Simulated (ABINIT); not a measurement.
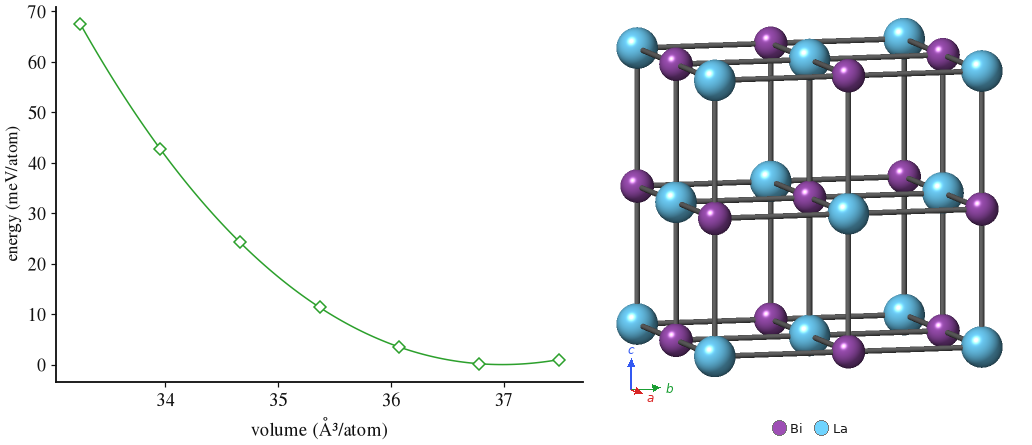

Plotted: energy against volume for LaBi, space group Fm-3m (No. 225). The conventional cell is drawn beside the plot.

Cell as given: a = 4.642 Å, b = 4.642 Å, c = 4.642 Å, α = 60.00°, β = 60.00°, γ = 60.00°; 2 atoms.

Method: plane-wave DFT, no spin polarisation; energies at scaled volumes of the given cell, shape and fractions fixed, counted from the fit's minimum, third-order Birch-Murnaghan fit (ABINIT 10.8.3). Level: PBE.

k mesh 7×7×7; occupations Fermi–Dirac; smearing width 0.05 eV; potentials JTH PAW PBE v2.0; wave cutoff 598.7 eV; program settings ecut fine grid 1197.3 eV.

This calculation gives: equilibrium volume 36.99 Å³/atom and bulk modulus 47.4 GPa.

Now Bi is replaced by P on all its sites, which gives LaP in the same structure. The second calculation uses wave cutoff 544.2277 eV. Predict the effect.

The equilibrium volume falls from 36.99 to 27.78 Å³/atom (−25 %) and the bulk modulus rises from 47.4 to 72.0 GPa (+52 %).

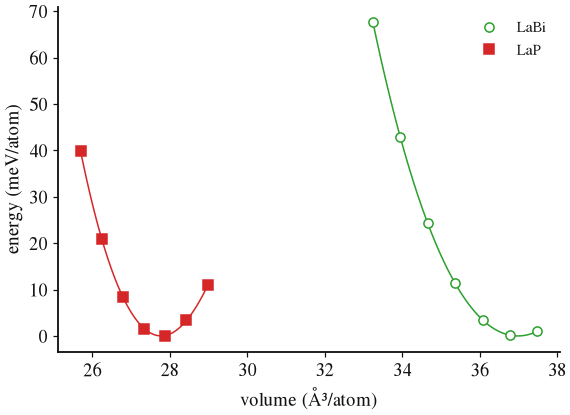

The two results together.

For LaBi, limits of the calculation: pressures at fixed basis lie under the slope of the energies; spin-orbit coupling left out, heavy elements.

For LaP, limits of the calculation: pressures at fixed basis lie under the slope of the energies.

V0 and the bulk modulus come from third-order Birch–Murnaghan fits.

Timing: of two timed runs behind this (PBE equation of state; inputs of 2 atoms), the shorter took 2.6 min of wall time and the longer 4.6 min, on one thread of Arm Neoverse V1. Launch command: `abinit run.abi > log 2>&1`. The hosts were shared, so the times are rough.
